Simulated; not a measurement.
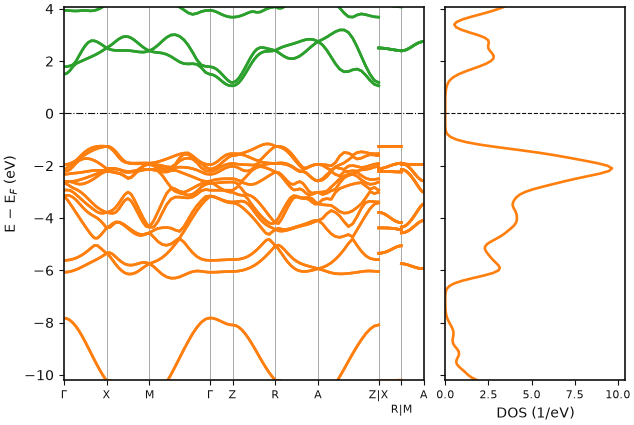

Band structure and density of states. Energies are counted from the Fermi level. The DOS curve is built from the levels of the k mesh with Gaussians 0.55 eV wide, which also blur the band edges; ripples of that width can come from the mesh.

Question: What lattice type does the k path imply?

Answer: A primitive tetragonal lattice: the path Γ–X–M–Γ–Z–R–A–Z|X–R|M–A runs through the special points of its Brillouin zone.

The material is BiOCl, space group P4/nmm, 6 atoms in the cell; a = 3.886 Å, c = 7.349 Å (tetragonal axes).

Level of theory: PBEsol, built-in PAW, spin-orbit coupling, no magnetisation, 7×7×4 k mesh, 420 eV cutoff.

Question: What does the band structure say about the gap?

Answer: The bands leave a gap. The gap along this path is 2.22 eV and indirect, from the valence-band top between Z and R to the conduction-band bottom at Z; the smallest direct gap is 2.60 eV, at Z. At R the top valence band lies only 0.09 eV lower.

Question: Where is the tallest peak of the filled states in the window?

Answer: Within the window shown, the tallest peak of the filled states lies 0.9 eV under the valence-band top, at about 9.7 states per eV and cell.

Question: What are the direct gaps at A, Γ and M?

Answer: The direct gaps are 4.69 eV at A, 3.46 eV at Γ and 4.30 eV at M.

Question: How much do the top valence band and the lowest conduction band disperse along the path?

Answer: The top valence band spans 0.9 eV and the lowest conduction band 1.7 eV.

The PAW data sets were made with another functional. LDA, GGA and most meta-GGA functionals understate gaps.

Time and hardware: the PBEsol band structure with spin-orbit coupling behind this (6 atoms in its input) took 2.2 min on 2 threads of Arm Neoverse V2. Launch command: `dft run input.yaml --threads 2 --pin off --max-ram 5632MiB --backend cpu --events-out ev --progress --plain --runs-dir out`. The host was shared, and the program was a development build.
